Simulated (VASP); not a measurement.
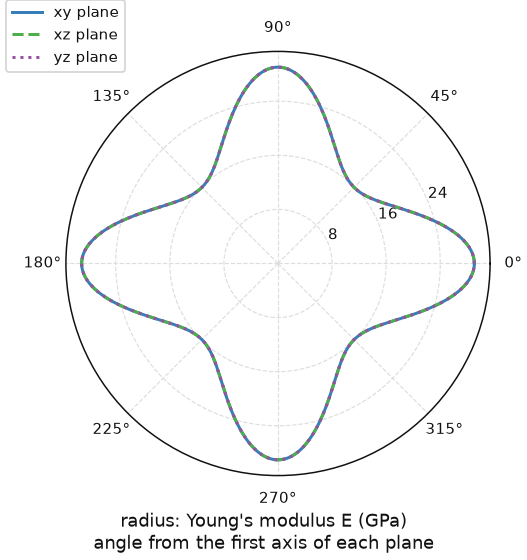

The plot gives the computed Young's modulus as a function of direction in the xy, xz and yz planes.

Method: plane-wave DFT, no spin polarisation; elastic constants in Voigt order on the axes of the given cell (VASP 6.6.1). Level: PBE.

Q: For which of these solids was it computed?
A. KBr, Fm-3m (No. 225), 37.8 Å³/atom
B. BeTe, F-43m (No. 216), 22.7 Å³/atom
C. BN, F-43m (No. 216), 6.0 Å³/atom
D. AlN, P6_3mc (No. 186), 10.6 Å³/atom

A: A, KBr: E along x, y, z: 29, 29, 29 GPa. The others give: AlN, E along x, y, z: 320, 320, 319 GPa; BeTe, E along x, y, z: 76.3, 76.3, 76.3 GPa; BN, E along x, y, z: 719, 719, 719 GPa.

Cost: 4 timed runs behind this took 3.3 to 14 min of wall time each, on 1 to 4 MPI ranks of AMD EPYC 9R45 (Zen 5) or Intel Xeon Platinum 8259CL (Skylake/Cascade Lake). Shared hosts.
